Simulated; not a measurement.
# Single-point calculation of ZrN (part 1 of 2)

ZrN (slab, 14 atoms in the cell), computed with DFT PBE, scalar-relativistic, plane waves, PAW, no spin polarisation.

The structure derives from an entry of the Crystallography Open Database. It belongs to a series of runs on one base structure; here: (1 1 0) slab cut from the bulk. Figures and captions count atoms from 1; the log counts them from 0 in places.

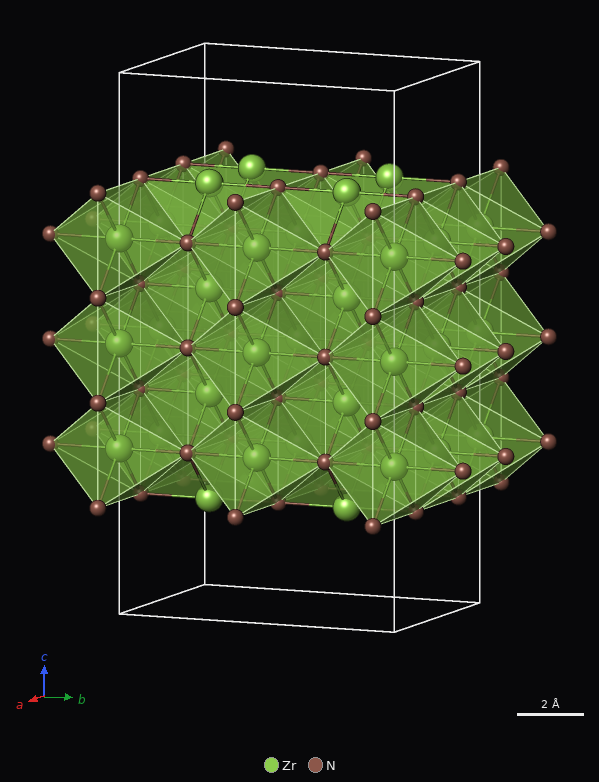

**Figure 1.** The structure as given in the input (polyhedral view of the 2 × 2 repeat of the cell, with the vacuum cut short, seen slightly off an axis; polyhedra are completed across the faces of the cell). An atom can appear more than once, as a periodic image.

Key numbers

- outcome: converged
- electrons treated: 119
- free energy: −31993.9187 eV
- work function, top face: 3.01 eV
- work function, bottom face: 3.01 eV
- Fermi energy: 6.392 eV
- gap on the k-point mesh: none (metallic)
- work function (upper face): 3.01 eV
- largest force (length of the vector): 1.411 eV/Å
- hardware: 1 thread of Oxide Virtual Turin-like (Zen 5), 32 GiB of memory available, shared host
- wall time: 47 s
- peak memory: 0.91 GiB

Remarks

Warnings of the run: the exchange-correlation potential is rough where the density is thin. The cell holds an odd number of electrons but the run has no spin polarisation.

Input file
```yaml
crystal:
  lattice:
    - [3.2489094157, 0.0, 0.0]
    - [0.0, 4.5946517586, 0.0]
    - [0.0, 0.0, 24.7467282471]
  atoms:
    - { symbol: Zr, position: [0.5, 0.5, 0.3030703665] }
    - { symbol: "N", position: [0.5, 0.0, 0.3030703665] }
    - { symbol: Zr, position: [0.0, 0.0, 0.3687135777] }
    - { symbol: "N", position: [0.0, 0.5, 0.3687135777] }
    - { symbol: Zr, position: [0.5, 0.5, 0.4343567888] }
    - { symbol: "N", position: [0.5, 0.0, 0.4343567888] }
    - { symbol: Zr, position: [0.0, 0.0, 0.5] }
    - { symbol: "N", position: [0.0, 0.5, 0.5] }
    - { symbol: Zr, position: [0.5, 0.5, 0.5656432112] }
    - { symbol: "N", position: [0.5, 0.0, 0.5656432112] }
    - { symbol: Zr, position: [0.0, 0.0, 0.6312864223] }
    - { symbol: "N", position: [0.0, 0.5, 0.6312864223] }
    - { symbol: Zr, position: [0.5, 0.5, 0.6969296335] }
    - { symbol: "N", position: [0.5, 0.0, 0.6969296335] }
basis:
  ecutwfc: 420
kpoints:
  mp_grid: { grid: [11, 8, 1] }
hamiltonian:
  xc: pbe
scf:
  occupations: { method: gaussian, width: 0.1 }
output:
  forces: true
  stress: true
  eigenvalues: true
  write_density: true
  write_potential: true
  elf: true
  volumetric_format: npy
efield:
  axis: 3
  dipole_correction: true
  ramp_width: 0.04
```

Launch command:
```bash
dft run input.yaml --threads 1 --pin off --max-ram 2560MiB --backend cpu --events-out ev --progress --plain --runs-dir out
```

Log
```
Engine: dft, x86_64-unknown-linux-gnu
Pseudopotentials: kind: paw
Pseudopotential: Zr, paw, valence charge 12, recommended cutoff 420 eV (normal), Zr.paw
Pseudopotential: N, paw, valence charge 5, recommended cutoff 420 eV (normal), N.paw
Functional definition: PBE
  parameter kappa = 0.804
  parameter beta = 0.06672455060314922
  exchange = pbe_x(kappa = kappa, mu = beta*pi^2/3)
  correlation = pbe_c(beta = beta)
Crystal: 14 atoms, lattice volume = 369.409 Å³
Basis set: ecut = 420 eV, 7255 PW (Γ), exchange–correlation on 48×64×360 points (8 copies of the dense FFT grid, shifted against one another)
Bands: 74, of which v1, the nominal top of the filled ones, is band 60 counted from 1 (59 counted from 0)
Symmetry: 4 space group operations
k-points: 30 of 88
Non-local potential: Zr, projectors of the file, l = 0: 3, l = 1: 2, l = 2: 2, l = 3: 2
Non-local potential: N, projectors of the file, l = 0: 2, l = 1: 2, l = 2: 1
PAW form: soft (Blöchl's): semilocal exchange-correlation on the pseudo side does not see the compensation charge
PAW one-centre angular grid: Zr, 590 points (default); XC on 64 Gauss nodes
PAW one-centre angular grid: N, 110 points (default); XC on 64 Gauss nodes
Initial density: superposition of atomic densities (neutral atoms: chi_scale 0, normalization atom), corrected by the library's trained network
Initial wavefunctions: pseudopotential atomic-orbital guess
Functional: x = pbe(κ = 0.804, μ = 0.2195149727645171), c = pbe(β = 0.06672455060314922)
SCF iter   1: F=—  HF=-31993.933038 eV  |F-HF|=—  |Δ(HF+E_count)|=         —  Δρ=4.21e-3  dr2=2.82e-1  ethr=1.77e-3  p=0.000 e·Å  D=1.09e-13 V/Å  ΔV_dip=-0.00 eV  dr2_dipole=2.24e-7  V_vac-E_F(+/−)=3.35/3.35 eV  ⟨swp⟩=7.4  Hψ=9794  notcnv=0
efield: sawtooth ramp at fractional position 0.9800 (placed from the atoms, in the widest stretch of the axis that holds none; the zero of the levels goes with the place), width 0.0400; the density the first Hamiltonian is built on has a dipole p = 0.000 e·Å; the dipole correction subtracts the counter field D = 1.09e-13 V/Å, which shifts the + side's vacuum level by -0.00 eV against the − side's; the planar-averaged density in the ramp window peaks in size at 4.0e-5 e/Å³
preconditioner: auto → LDOS  [metal: Δε(μ)=0.017 eV  Ē_g=8.141 eV  σ=0.100 eV  W_gap=0.10  n_scr=64 (ndim 8)  ℏωp=15.3 eV  f_vac=0.471  D(μ)=6.90/eV (n_scr^D=32)  β→1.0]
SCF iter   2: F=—  HF=-31993.916474 eV  |F-HF|=—  |Δ(HF+E_count)|=   1.66e-2  Δρ=2.63e-3  dr2=4.44e-2  ethr=2.37e-4  p=0.000 e·Å  D=1.16e-5 V/Å  ΔV_dip=-0.00 eV  dr2_dipole=3.25e-8  V_vac-E_F(+/−)=3.17/3.17 eV  ⟨swp⟩=2.1  Hψ=3666  notcnv=0  defer=110
SCF iter   3: F=—  HF=-31993.918159 eV  |F-HF|=—  |Δ(HF+E_count)|=   1.69e-3  Δρ=1.00e-3  dr2=5.65e-3  ethr=3.73e-5  p=0.000 e·Å  D=9.90e-6 V/Å  ΔV_dip=-0.00 eV  dr2_dipole=2.20e-7  V_vac-E_F(+/−)=3.13/3.13 eV  ⟨swp⟩=2.0  Hψ=3075  notcnv=0  defer=110
SCF iter   4: F=—  HF=-31993.918672 eV  |F-HF|=—  |Δ(HF+E_count)|=   5.12e-4  Δρ=4.93e-4  dr2=2.44e-3  ethr=4.75e-6  p=0.000 e·Å  D=5.64e-6 V/Å  ΔV_dip=-0.00 eV  dr2_dipole=1.19e-8  V_vac-E_F(+/−)=3.08/3.08 eV  ⟨swp⟩=2.3  Hψ=2939  notcnv=0  defer=110
SCF iter   5: F=—  HF=-31993.918784 eV  |F-HF|=—  |Δ(HF+E_count)|=   1.12e-4  Δρ=1.70e-4  dr2=1.37e-4  ethr=2.05e-6  p=0.000 e·Å  D=2.66e-6 V/Å  ΔV_dip=-0.00 eV  dr2_dipole=5.10e-10  V_vac-E_F(+/−)=3.03/3.03 eV  ⟨swp⟩=2.1  Hψ=2892  notcnv=0  defer=110
SCF iter   6: F=—  HF=-31993.918870 eV  |F-HF|=—  |Δ(HF+E_count)|=   8.59e-5  Δρ=9.03e-5  dr2=5.56e-5  ethr=1.15e-7  p=0.000 e·Å  D=1.26e-6 V/Å  ΔV_dip=-0.00 eV  dr2_dipole=2.07e-10  V_vac-E_F(+/−)=3.01/3.01 eV  ⟨swp⟩=2.5  Hψ=3610  notcnv=0  defer=110
SCF iter   7: F=—  HF=-31993.918700 eV  |F-HF|=—  |Δ(HF+E_count)|=   1.69e-4  Δρ=3.73e-5  dr2=1.52e-5  ethr=4.67e-8  p=0.000 e·Å  D=6.46e-7 V/Å  ΔV_dip=-0.00 eV  dr2_dipole=1.22e-10  V_vac-E_F(+/−)=3.01/3.01 eV  ⟨swp⟩=2.0  Hψ=3157  notcnv=0  defer=29
SCF iter   8: F=—  HF=-31993.918708 eV  |F-HF|=—  |Δ(HF+E_count)|=   7.41e-6  Δρ=1.63e-5  dr2=2.93e-6  ethr=1.27e-8  p=0.000 e·Å  D=2.67e-7 V/Å  ΔV_dip=-0.00 eV  dr2_dipole=3.93e-11  V_vac-E_F(+/−)=3.01/3.01 eV  ⟨swp⟩=2.0  Hψ=2901  notcnv=0  defer=29
SCF iter   9: F=—  HF=-31993.918709 eV  |F-HF|=—  |Δ(HF+E_count)|=   1.67e-6  Δρ=6.43e-6  dr2=3.73e-7  ethr=2.46e-9  p=0.000 e·Å  D=9.67e-8 V/Å  ΔV_dip=-0.00 eV  dr2_dipole=2.91e-13  V_vac-E_F(+/−)=3.01/3.01 eV  ⟨swp⟩=2.0  Hψ=2941  notcnv=0  defer=29
SCF iter  10: F=-31993.918709 eV  HF=-31993.918709 eV  |F-HF|=1.95e-9  |Δ(HF+E_count)|=   1.62e-7  Δρ=1.82e-6  dr2=3.34e-8  ethr=8.40e-11  p=0.000 e·Å  D=4.95e-8 V/Å  ΔV_dip=-0.00 eV  dr2_dipole=6.86e-14  V_vac-E_F(+/−)=3.01/3.01 eV  ⟨swp⟩=23.3  Hψ=19884  notcnv=0
SCF 1 converged in 10 iterations: F = -31993.918709 eV  dr2 = 3.34e-8
  greatest PAW one-centre occupation: 0.996 electrons in one spin orbital (limit 2), on the Zr atom at site 12 (counted from 0), in its partial waves of l = 0
```

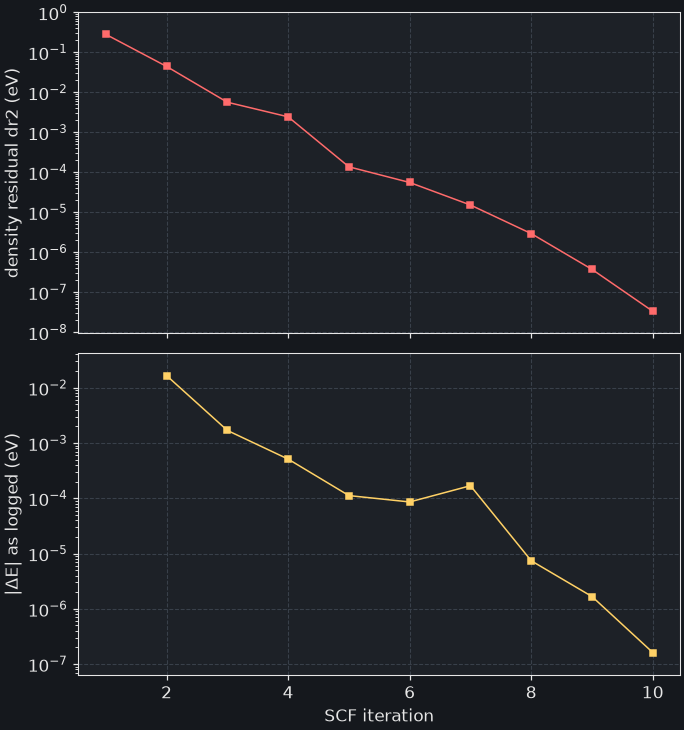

**Figure 2.** Convergence of the self-consistent field: density residual dr2 and size of the energy change against the SCF iteration. The residual falls at every step.

```
WARN: The output density's exchange-correlation potential varies sharply where the density is thin. Do not read a vacuum level from v_tot or v_xc, or from such a field of the output density. On a cell that repeats whose density bears no net charge and no dipole along the vacuum's axis use v_es (v_loc + v_h of the components); under efield.dipole_correction with no amplitude use v_es + v_field, which holds any external_charges[].barrier, or the levels of the report's work_function block, which leave it out; under a non-zero efield.amplitude the vacuum is tilted and has no level; on a cell that repeats and bears such a dipole with no correction it is tilted too, and efield.dipole_correction with no amplitude gives each side of its ramp a level where efield: is served; in a cell that repeats whose density bears a net charge (total_charge, or a fill off its count) it is curved and has none; of a slab under crystal.periodic whose density bears no net charge use v_es, which has a level on each side, short of where the two are joined; of another it falls or rises all the way out and has none; of a slab beside external_charges read slab_vacuum_level instead, which it has where they leave it neutral. The grid or the basis barely resolves most such structure, and the values can differ between equally converged runs; as a rule a tighter scf.convergence.dr2_threshold does not remove it. Where the density itself ripples (under the LDA too) a higher basis.ecutwfc lessens it. The files hold the spikes' plane waves up to the density's cutoff. Files: v_tot_of_output_density and the like, and their columns of v_z.tsv (output.write_potential); v_xc_of_output_density and the like, and their columns of v_comp_z.tsv (output.write_potential_components). Measured: with its Gaussian average of σ = 0.25 Å subtracted twice, the exchange-correlation potential is over 0.1 eV at 2715 of the grid points where the equally averaged density (valence and model cores) is under 1e-3 e/Å³, and 1.36 eV at the most among them, at an averaged density of 5.0e-7 e/Å³. The input density's (outcome.potential() and, of a run that writes arrays, v_tot and v_xc) is over 0.1 eV, so measured, at 168 points of its own thin density, 0.239 eV at the most. See output.write_potential in the manual, Limitations
SCF converged after 10 iterations
Free energy (F): -31993.918709 eV
Harris-Foulkes:  -31993.918709 eV  (|F-HF|=1.95e-9)
Internal energy: -31993.886227 eV  (E = F + TS)
E sigma→0 (E₀):  -31993.902468 eV
Entropy (-TS):   -0.032482 eV (-2.320 meV/atom)
Fermi energy:    6.391796 eV
Dipole field:    D = -0.000000 V/Å  (p = -0.000000 e·Å, saw-weighted, corrected)
Work function:   Φ+ = 3.0058 eV   Φ− = 3.0058 eV
Levels:          The Fermi level and band energies are counted from a zero that moves with the ramp; work functions are not
```
